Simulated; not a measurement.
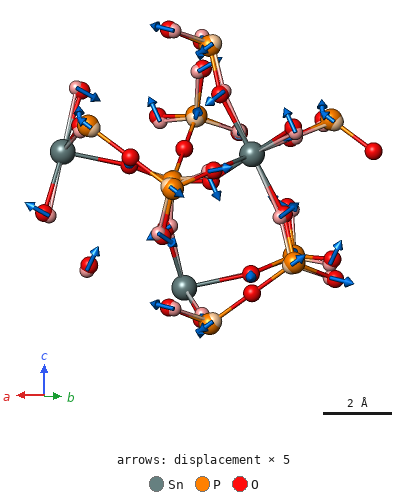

This is a relaxation of crystalline SnP₂O₇ (set up in Pa-3). The starting structure is drawn faded, the final one solid; blue arrows show the displacements, magnified 5 times.

The picture is a ball-and-stick view of the atoms within 5.0 Å of the atom that moves most (axes of the cell of the calculation), seen from a free direction.

Level of theory: DFT, PBE, plane-wave PAW, default files, scalar-relativistic. Settings: plane-wave cutoff 420 eV; k-point mesh 3 × 3 × 3; occupations fermi dirac; smearing width 0.02 eV; no spin polarisation; atoms relaxed in a fixed cell; force threshold 0.02 eV/Å; at most 60 steps.

> Which element moves most?

Oxygen: up to 0.17 Å, against 0.11 Å for phosphorus.

> Describe the change and its energy.

The largest moves, 0.17 Å, are those of O atoms. By element the largest moves are O 0.17 Å, P 0.11 Å. Sn stays in place. The lattice vectors keep their values. Near-neighbour distances that change, for instance: O–P 1.483 → 1.596 Å, O–P 1.473 → 1.514 Å, O–Sn 2.042 → 2.019 Å. Among the angles between lasting bonds that change: Sn–O–P 165.0° → 156.2°, O–Sn–O 92.7° → 96.5°, O–Sn–O 87.3° → 83.5°. The space group stays Pa-3 (No. 205). The energy falls by 3.691 eV per cell of the calculation in 6 geometry steps. Largest force component: 3 eV/Å at the start, 0.0065 eV/Å at the end. The run took 5.2 min on 1 thread of AMD EPYC 7R43 64-Core Processor (Zen 3) (shared host), peak memory 1.1 GiB.
